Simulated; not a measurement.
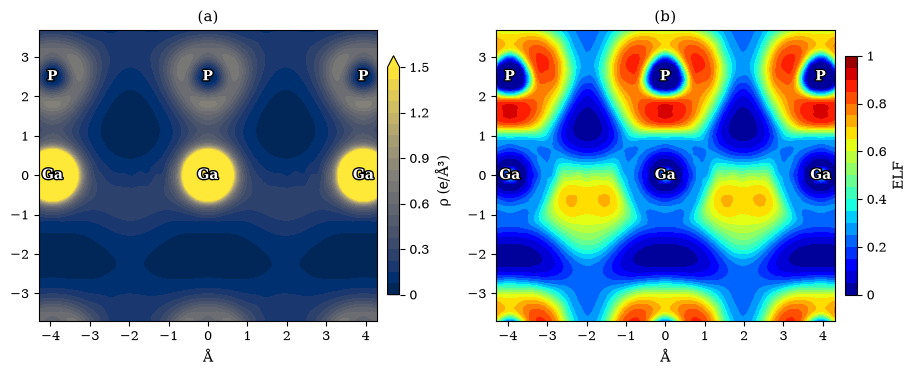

The picture shows: GaP. (a) valence charge density (pseudo); (b) ELF on the (100) plane of the conventional cell.

Space group P6₃mc; a cell that goes back to a database of computed crystals (as listed there, or changed since), not necessarily the ambient phase; computed pressure about −8 GPa in this cell.

Method: DFT PBEsol, scalar-relativistic, plane waves, PAW.

Core electrons are frozen (PAW), and the valence fields are smoothed inside the atomic spheres.

> Describe what can be read from this map.

The section cuts through Ga and P sites.
Ga–P (2.50 Å): ρ at the midpoint is about 0.42 e/Å³; the ELF peaks at about 0.90 in the valence shell of P, 0.8 Å from its nucleus, and is about 0.75 at the midpoint.
Between the atoms the lowest density in this plane is 0.02 e/Å³.

> Does the calculation make it a metal, or give it a gap?

It is gapped, with a Kohn–Sham gap of 0.80 eV at the computed k-points (the band edges may lie off the mesh, which would make the gap smaller).

Timing: the PBEsol single point behind this (4 atoms in its input) took 4 s of wall time on one thread of Intel Xeon 6975P-C (Granite Rapids), with a peak memory of 0.38 GiB. The host was shared with other jobs. The program was a development build.
